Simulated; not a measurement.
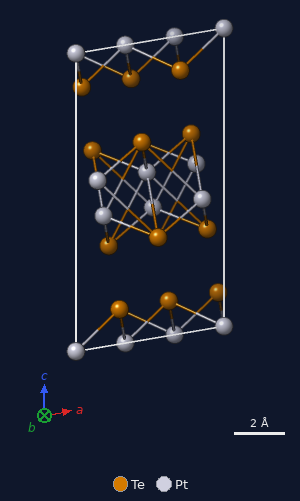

Starting frame of a dynamics run of a 21-atom cell of Te$_{4}$Pt$_{3}$ (set up in R-3m). It starts from the last geometry of an earlier run, with fresh velocities. A ball-and-stick model of the reduced simulation cell, seen along the b axis. Bonds to atoms that aren't drawn are left out. Lengths and directions refer to the drawn axes.

Computed with an electronic-structure code, DFT PBEsol, scalar-relativistic, plane waves, PAW.

The input:
```yaml
crystal:
  lattice:
    - [0.0, -6.9890315617, 0.0]
    - [6.0526788803, -3.4945157809, 0.0]
    - [0.0, -2.3296771872, 11.8444849862]
  atoms:
    - { symbol: Te, position: [0.2214601926, 0.6666666667, 0.3356194223] }
    - { symbol: Te, position: [0.8881268592, 0.3333333333, 0.3356194223] }
    - { symbol: Te, position: [0.5547935259, 1.0, 0.3356194223] }
    - { symbol: Te, position: [0.1118731408, 0.6666666667, 0.6643805777] }
    - { symbol: Te, position: [0.7785398074, 0.3333333333, 0.6643805777] }
    - { symbol: Te, position: [0.4452064741, 1.0, 0.6643805777] }
    - { symbol: Te, position: [0.3721911395, 0.6666666667, 0.8834265814] }
    - { symbol: Te, position: [0.0388578062, 0.3333333333, 0.8834265814] }
    - { symbol: Te, position: [0.7055244729, 1.0, 0.8834265814] }
    - { symbol: Te, position: [0.9611421938, 0.6666666667, 0.1165734186] }
    - { symbol: Te, position: [0.6278088605, 0.3333333333, 0.1165734186] }
    - { symbol: Te, position: [0.2944755271, 1.0, 0.1165734186] }
    - { symbol: Pt, position: [0.6666666667, 0.6666666667, 0.0] }
    - { symbol: Pt, position: [0.3333333333, 0.3333333333, 0.0] }
    - { symbol: Pt, position: [0.0, 0.0, 0.0] }
    - { symbol: Pt, position: [0.5203514071, 0.6666666667, 0.4389457787] }
    - { symbol: Pt, position: [0.1870180738, 0.3333333333, 0.4389457787] }
    - { symbol: Pt, position: [0.8536847404, 0.0, 0.4389457787] }
    - { symbol: Pt, position: [0.8129819262, 0.6666666667, 0.5610542213] }
    - { symbol: Pt, position: [0.4796485929, 0.3333333333, 0.5610542213] }
    - { symbol: Pt, position: [0.1463152596, 1.0, 0.5610542213] }
basis:
  ecutwfc: 420
kpoints:
  mp_grid: { grid: [4, 4, 2], shift: [0.5, 0.5, 0.5] }
hamiltonian:
  xc: pbesol
scf:
  occupations: { method: fermi_dirac, width: 0.05 }
  lower_state_search: "off"
  convergence: { dr2_threshold: 1.0e-07 }
output:
  forces: true
  stress: true
md:
  timestep: 3.0
  n_steps: 32
  ensemble: nvt_langevin
  temperature: 300.0
  initial_velocities: maxwell_boltzmann
  seed: 38168
  friction: 0.02
```

Launched with:
```bash
dft run input.yaml --threads 4 --pin off --max-ram 9216MiB --backend cpu --events-out ev --progress --plain --runs-dir out
```

### Predict how the run goes.

Over the second half the temperature averages 247 K (spread ±27 K). The potential energy still changes at the end, so equilibrium isn't shown. The potential energy in the second half lies on average 35.1 meV per atom above the first frame. The mean pressure there is −2.4 GPa. In the second half of the run the atoms are, in the root-mean-square, this far from where they began (common drift taken out): Te 0.12 Å, Pt 0.08 Å. The run lasts only 96 fs, too short to tell vibration from diffusion.

Along the run (each row but the first and the last is the mean over the interval that it begins):

| time (fs) | potential energy (meV/atom) | T (K) | p (GPa) |
| --- | --- | --- | --- |
| 0.0 | 0.0 | 286 | -3.2 |
| 12.0 | 6.4 | 310 | -3.2 |
| 24.0 | 14.3 | 233 | -3.1 |
| 36.0 | 21.8 | 190 | -2.9 |
| 48.0 | 27.0 | 212 | -2.7 |
| 60.0 | 33.1 | 253 | -2.6 |
| 72.0 | 38.3 | 249 | -2.3 |
| 84.0 | 40.4 | 260 | -2.1 |
| 96.0 | 40.6 | 296 | -2.0 |

The paths of the atoms, magnified 3 times:

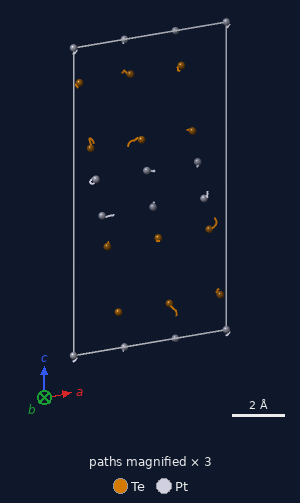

The run took 27 min on 4 threads of Arm Neoverse V1 (shared host), peak memory 3.5 GiB.
